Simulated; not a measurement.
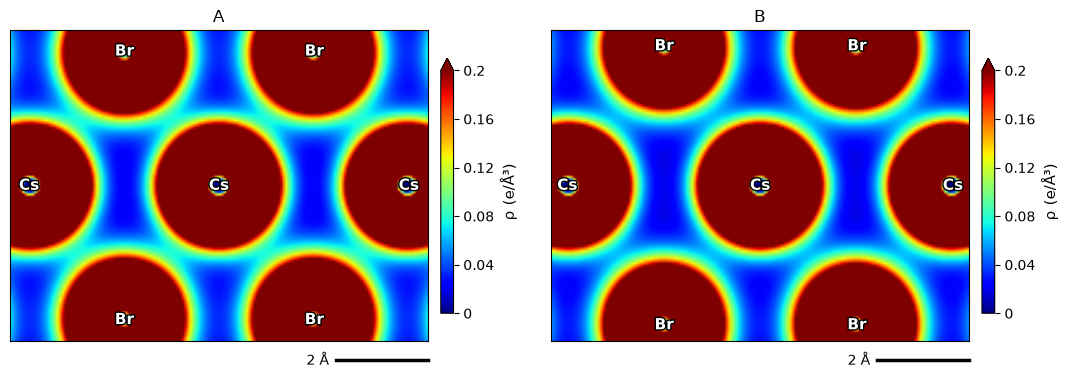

CsBr. The valence electron density of two cells that differ in size and shape, on the (011) plane of each (indices in the axes of the calculation cell), at one length scale and on one colour scale; one has 35.9 and the other 39.3 Å³ an atom.

The calculation used DFT PBE, scalar-relativistic, plane waves, PAW.

Core electrons are frozen (PAW), and the valence fields are smoothed inside the atomic spheres.

The larger cell:

```
Cs Br
1.0
     4.22171    0.00000    0.00000
     0.00000    4.22171    0.00000
     0.00000    0.00000    4.41458
Cs Br
1 1
Direct
  0.00000 0.00000 0.00000
  0.50000 0.50000 0.50000
```

The smaller cell: a = 4.157 Å, b = 4.157 Å, c = 4.157 Å, α = 90.00°, β = 90.00°, γ = 90.00°.

Q: Which panel shows the smaller cell, and what does the compression change?

A: Panel A is the smaller cell, by 9 % in volume. From the larger cell to the smaller, the shortest Cs–Br contact goes from 3.71 to 3.60 Å, and the density at its midpoint from 0.06 to 0.08 e/Å³; the pressure goes from 1.1 to 3.0 GPa; the Kohn–Sham gap goes from 4.4 eV to 4.8 eV.

Of two timed runs behind this (PBE single point; inputs of 2 atoms), the shorter took 1.9 s of wall time and the longer 3.4 s, on one thread of Arm Neoverse V1. Launch command: `dft run input.yaml --threads 1 --pin off --max-ram 2560MiB --backend cpu --events-out ev --progress --plain --runs-dir out`. The hosts were shared with other jobs. The program was a development build.
